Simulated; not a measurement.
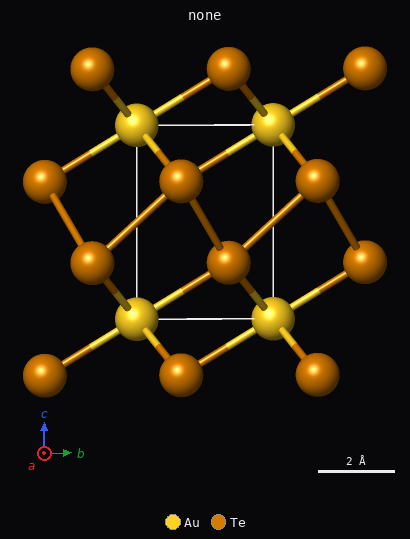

Crystalline Te2Au (set up in C2/m), relaxed (cell and atoms) with several dispersion corrections. The picture shows the result with none. The picture is a ball-and-stick view of the cell of the calculation, reduced to other axes, seen along the a axis. Lengths and directions refer to the drawn axes.

Computed with an electronic-structure code: PBEsol, built-in PAW. (plane-wave cutoff 420 eV; k-point mesh 7 × 7 × 5; occupations fermi-dirac; smearing width 0.05 eV; no spin polarisation; cell and atoms relaxed; force threshold 0.01 eV/Å)

```json
{"dispersion correction": "D3(BJ)", "volume (Å³/atom)": "?", "a (Å)": "?", "b (Å)": "?", "c (Å)": "?"}
{"dispersion correction": "none", "volume (Å³/atom)": "25.372", "a (Å)": "4.151", "b (Å)": "4.145", "c (Å)": "5.106"}
{"dispersion correction": "D4", "volume (Å³/atom)": "24.744", "a (Å)": "4.117", "b (Å)": "4.118", "c (Å)": "5.056"}
{"dispersion correction": "D3(BJ)-ATM", "volume (Å³/atom)": "24.526", "a (Å)": "4.109", "b (Å)": "4.100", "c (Å)": "5.040"}
```

### One row is withheld. What does the calculation give there?

With D3(BJ) the volume is the smallest of the series, below D3(BJ)-ATM (24.526). The calculation gives 24.385 Å³/atom (a = 4.102 Å, b = 4.093 Å, c = 5.027 Å). In order of volume: D3(BJ) < D3(BJ)-ATM < D4 < none; the spread is 4.0 %.

Each member starts from this one structure; whether another phase lies lower wasn't checked.

Cost: 4 timed runs behind this (inputs of 3 atoms) took 35 to 42 s of wall time each, on 2 threads of Arm Neoverse V2. For example: PBEsol cell relaxation, 35 s; PBEsol+D4 cell relaxation, 38 s; PBEsol+D3(BJ) cell relaxation, 38 s. The times give a sense of scale, and aren't a controlled comparison. The hosts were shared with other jobs. The program was a development build.
